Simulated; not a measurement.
```xyz
6
Lattice="0.0000 -6.1370 0.0000 -3.8532 0.0000 0.0000 0.0000 0.0000 -5.0388" Properties=species:S:1:pos:R:3 pbc="T T T"
Pt   -1.9266   -3.0685    0.0000
Pt    0.0000    0.0000    0.0000
S     0.0000   -4.0914   -3.7791
S    -1.9266   -1.0229   -3.7791
S    -1.9266   -5.1141   -1.2597
S     0.0000   -2.0456   -1.2597
```

Space group C2/m; changed on purpose from its base cell (strain +0.0875 x Voigt [1, 0, 0, 0, 0, 0], atoms carried along); not relaxed (largest force 1.0 eV/Å); computed pressure about −8 GPa in this cell.

Theory: DFT PBE, scalar-relativistic, plane waves, PAW.

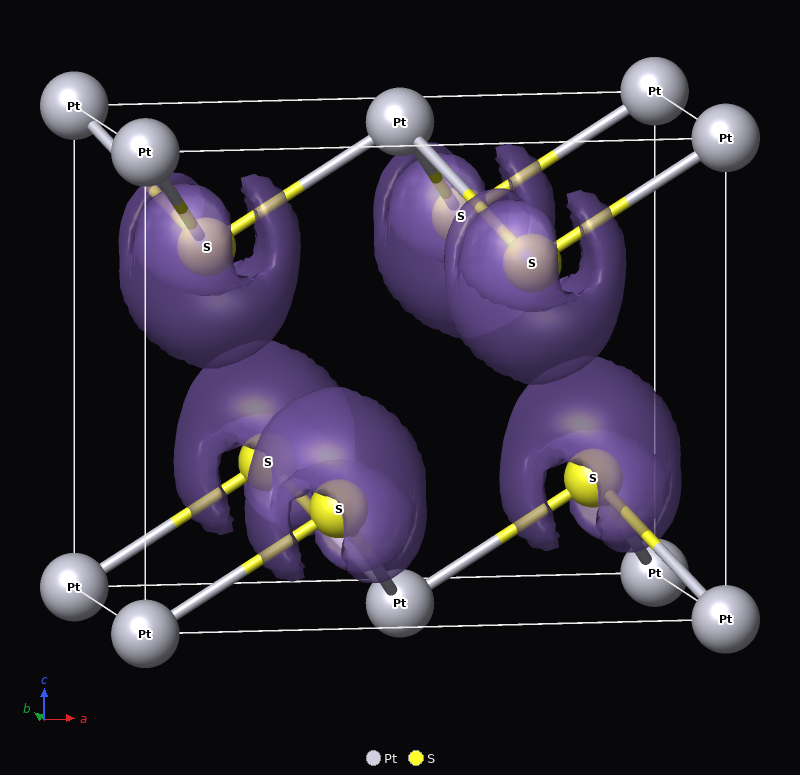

PtS2. Isosurface of the ELF at 0.8 (purple), seen at an oblique angle. Only the valence region is drawn (cores and ρ < 0.01 e/Å³ removed). Sticks mark near contacts.

Core electrons are frozen (PAW), and the valence fields are smoothed inside the atomic spheres.

Q: Describe the localisation domains.

A: The surface consists of four regions wrapped around S (the valence shell of each), counted in one cell of 6 atoms. Any copies at cell faces, edges or corners count once.

Values along some short contacts:
Pt–S (2.40 Å): the ELF peaks at about 0.90 in the valence shell of S, 0.8 Å from its nucleus, and is about 0.45 at the midpoint. Pt–S (2.52 Å): the ELF peaks at about 0.90 in the valence shell of S, 0.8 Å from its nucleus, and is about 0.45 at the midpoint.

Timing: the PBE single point behind this (3 atoms in its input) took 18 s of wall time on one thread of AMD EPYC 7R43 (Zen 3), with a peak memory of 0.57 GiB. Launch command: `dft run input.yaml --threads 1 --pin off --max-ram 2560MiB --backend cpu --events-out ev --progress --plain --runs-dir out`. The host was shared, so the time is rough. The program was a development build.
